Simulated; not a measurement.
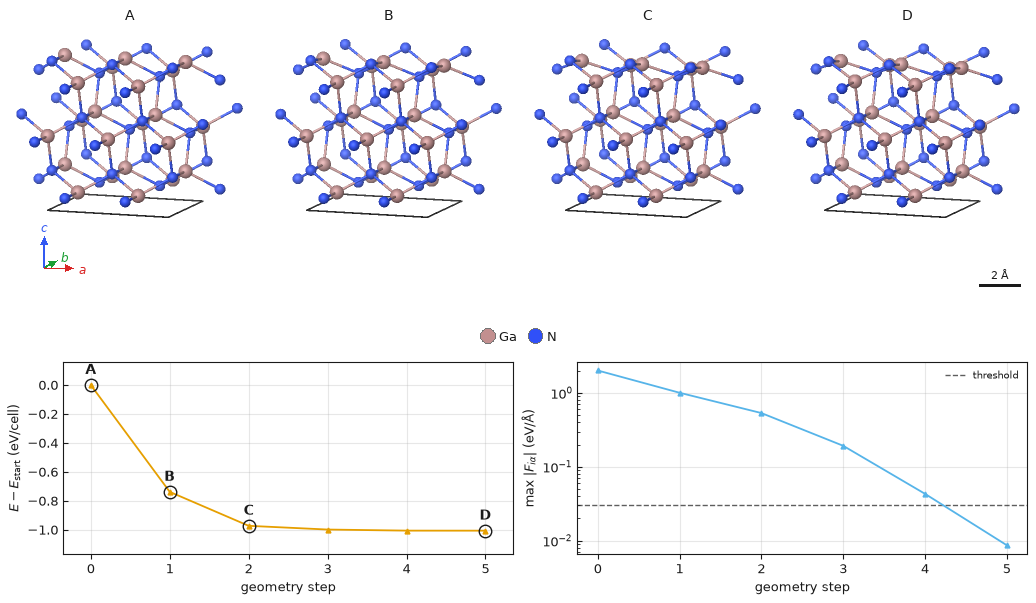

Frames of a constrained relaxation of a slab of composition GaN (cut from the P6_3mc phase), marked on the history of the run. The picture is a ball-and-stick view of the cell of the calculation, outlined in the plane, without the vacuum (origin shifted), seen slightly off an axis.

Case: clean slab, lower planes held. The slab is the (1 0 0) face of GaN. 12 atoms are held fixed.

Theory: DFT PBE+D3(BJ), scalar-relativistic, plane waves, PAW. Set-up: plane-wave cutoff 420 eV; k-point mesh 3 × 3 × 1; occupations gaussian; smearing width 0.05 eV; no spin polarisation; dipole correction; atoms relaxed in a fixed cell; force threshold 0.03 eV/Å; at most 70 steps.

> Describe the path.

The energy falls by 1.006 eV per cell of the calculation in 5 geometry steps. Largest force component left free by the constraints: 2 eV/Å at the start, 0.0087 eV/Å at the end. The largest moves, 0.32 Å, are those of Ga atoms. Largest moves by element: Ga 0.32 Å, N 0.03 Å. The cell stays as it was. Among the contacts that change: Ga–N 1.962 → 1.825 Å, Ga–N 1.954 → 2.050 Å, Ga–N 1.954 → 1.898 Å, Ga–N 1.954 → 1.933 Å. Bond angles that change, for instance: Ga–N–Ga 109.7° → 99.5°, N–Ga–N 109.2° → 118.5°, Ga–N–Ga 109.2° → 115.1°. The run took 2.1 min on 4 threads of Arm Neoverse V1, with other jobs on the host, peak memory 1.8 GiB. From step 0 to 1: Ga atoms move most (0.19 Å), energy −0.738 eV per cell of the calculation. From step 1 to 2: Ga atoms move most (0.12 Å), energy −0.235 eV per cell of the calculation. From step 2 to 5: N atoms move most (0.04 Å), energy −33.5 meV per cell of the calculation.
